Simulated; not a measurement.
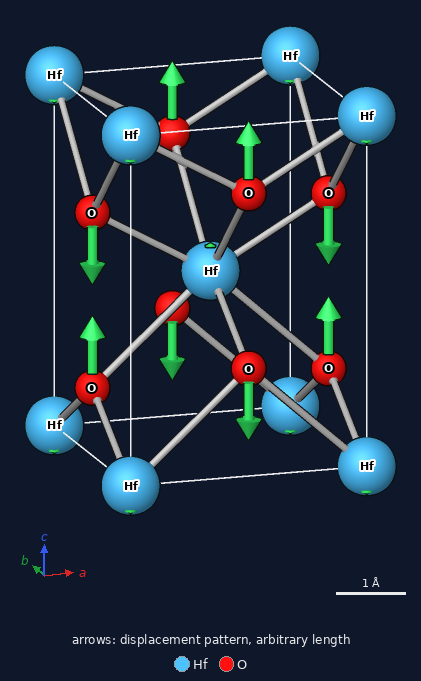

One vibrational mode of crystalline HfO₂ at the zone centre. Displacements are drawn as green arrows; their common scale and sign are arbitrary. The picture is a ball-and-stick view of the cell of the calculation, seen slightly off an axis.

These are results of DFT PBE, scalar-relativistic, plane waves, PAW, not measurements. Settings: plane-wave cutoff 420 eV; k-point mesh 6 × 6 × 4; occupations gaussian; smearing width 0.05 eV; no spin polarisation.

Frequencies are those without the non-analytic (LO–TO) term.

Q: What mode is this, and where does it lie in the spectrum?

A: This is the B₁g mode at 17.2 THz, optical level 8 of 10, counted from below, Raman-active by symmetry. All motion is along c; atoms of one kind move against one another, with no net shift of any sublattice; the kinetic energy is shared as O 95 %, Hf 5 %.

A run of the PBE phonon calculation behind this needed 37 s of wall time on 2 threads of Arm Neoverse V2, with a peak memory of 0.47 GiB. The host was shared, so the time is rough. The program was a development build.
